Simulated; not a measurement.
```
Co O
1.0
     3.01094    0.00000    0.00000
    -1.50547    2.60755    0.00000
     0.00000    0.00000    7.31978
Co O
3 3
Direct
  0.00000 0.00000 0.00000
  0.66667 0.33333 0.33333
  0.33333 0.66667 0.66667
  0.33333 0.66667 0.16667
  0.00000 0.00000 0.50000
  0.66667 0.33333 0.83333
```

Space group R-3m; a cell that goes back to a database of computed crystals (as listed there, or changed since), not necessarily the ambient phase; spin-polarised.

Theory: Kohn-Sham DFT of a periodic cell, PBE, built-in PAW.

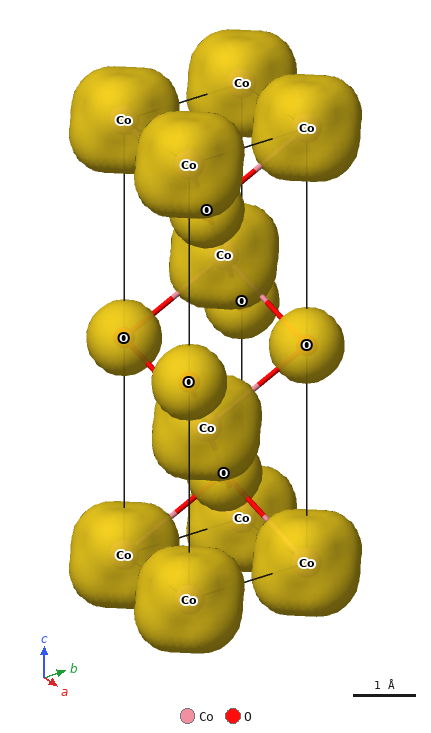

CoO. Isosurface of the magnetisation density (up minus down) at +0.1 e/Å³ (yellow), seen slightly off an axis. Sticks mark near contacts.

In a PAW calculation such maps are meaningful between the atoms, not at the nuclei.

Q: Where is the spin, and how is it ordered?

A: The largest spin moments sit on Co: +2.5 μB (×3) in one cell of 6 atoms, with smaller moments on other sites: O (up to +0.33 μB): parallel main moments (a ferromagnetic arrangement) in this solution. The cell of the calculation (2 atoms) carries 2.9 μB of net spin moment.

The PBE single point behind this (2 atoms in its input) took 6.4 s (wall time) on 2 threads of Intel Xeon Platinum 8488C (Sapphire Rapids), with a peak memory of 0.44 GiB. The host was shared, so the time is rough. The program was a development build.
